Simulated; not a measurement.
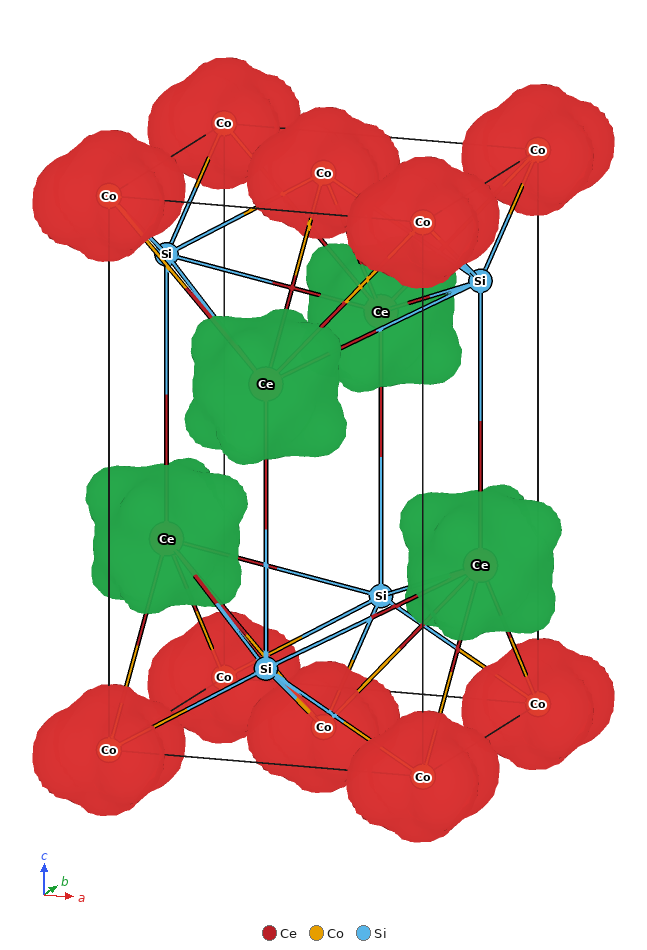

Figure 1: CeCoSi. Isosurfaces of the spin density at +0.04 (green) and −0.04 e/Å³ (red), seen slightly off an axis. Sticks mark near contacts.

Space group P4/nmm; a structure from a database of computed crystals, not necessarily the ambient phase; the SCF solution may not be the lowest one; no Hubbard U on the f states and no spin–orbit coupling; the program warned that a starting moment wasn't kept; spin-polarised.

Computed with Kohn-Sham DFT of a periodic cell, BLYP, built-in PAW.

Core electrons are frozen (PAW), and the valence fields are smoothed inside the atomic spheres.

### Describe the spin distribution.

The spin density sits on Ce: +0.8 μB (×2); Co: −0.6 μB (×2) in one cell of 6 atoms: ferrimagnetic (opposed moments on unlike sites) in this solution. The cell of the calculation (6 atoms) carries 0.8 μB of net spin moment.

Run time: the BLYP cell relaxation behind this (6 atoms in its input) took 2.5 min of wall time on 2 threads of Intel Xeon Platinum 8488C (Sapphire Rapids), with a peak memory of 0.82 GiB. The host was shared, so the time is rough. The program was a development build.
